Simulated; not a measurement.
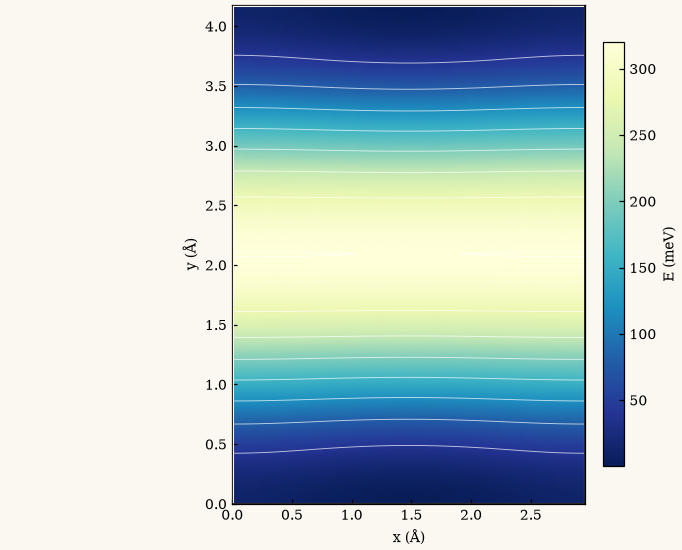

Cu on a Ta(110) slab cut from the Fm-3m phase, its upper half relaxed before the scan (16 atoms of substrate and one adsorbate in a 2 × 2 cell). Cu is moved over the surface cell at a fixed height above a rigid substrate; the origin of the map has the adsorbate above Ta13; the height is held at 3.40 Å. Places are given modulo a cell vector. The map is drawn in real space over the plane of the surface. The scan uses a 6 × 10 grid; 24 points were computed and 36 follow by symmetry. Places are given in fractions of the 1 × 1 surface cell. Energies: meV, counted from the lowest grid point. The runs have no spin polarisation, so an open-shell adsorbate far from the surface lies too high. At a fixed height the lowest place need not be the adsorption site. Method: DFT PBE+D3(BJ), scalar-relativistic, plane waves, PAW. Settings: cutoff 420 eV, k-mesh 5×4×1, gaussian smearing 0.1 eV, no spin polarisation.

Drawn: a smooth colour map with a few white contour lines, the outline of one cell of the plane. Between grid points the surface is interpolated.

The lowest grid point is at a bridge site between two Ta atoms, (3/6, 0/10) of the cell vectors. The highest grid point, the trough between two rows of top atoms, (0/6, 5/10) of the cell vectors, lies 320 meV above the lowest. On the interpolated surface the easiest way out of the lowest well to its copy in the next cell or period passes a barrier of about 11 meV. At the lowest point the adsorbate has 2 Ta at 3.71 Å as nearest neighbours, at the highest 2 Ta at 3.99 Å.

The scan is repeated with another setting: the height is held at 3.10 Å; all else is set up alike.

Question: What will the new map look like?

Answer: The lowest place stays at a bridge site between two Ta atoms, (3/6, 0/10) of the cell vectors. The span from the lowest to the highest grid point grows from 320 to 419 meV. The easiest pass out of the lowest well goes from about 11 to about 51 meV on the interpolated surfaces. In the new map: at the lowest point the adsorbate has 2 Ta at 3.43 Å as nearest neighbours, at the highest 2 Ta at 3.74 Å.

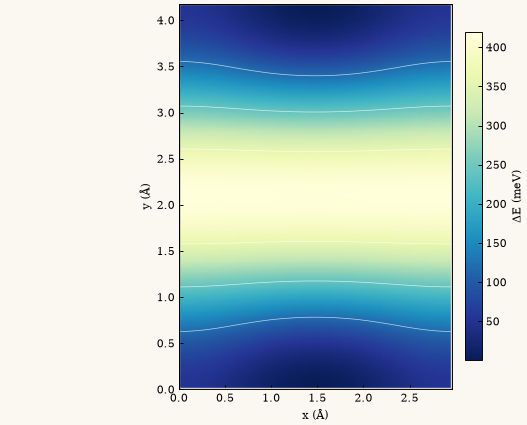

The map after the change, on a colour scale of its own. Drawn: a smooth colour map with a few white contour lines, the outline of one cell of the plane. Between grid points the surface is interpolated.

PAW datasets: the set soft_1.

Timing: of two timed runs behind this (inputs of 17 atoms), the shorter needed 30 min of wall time and the longer 37 min, on 4 threads of Intel Xeon 6975P-C (Granite Rapids). Launch command: `dft run input.yaml --threads 4 --pin off --max-ram 12288MiB --backend cpu --events-out ev --progress --plain --runs-dir out`. The hosts were shared, so the times are rough. The program was a development build.
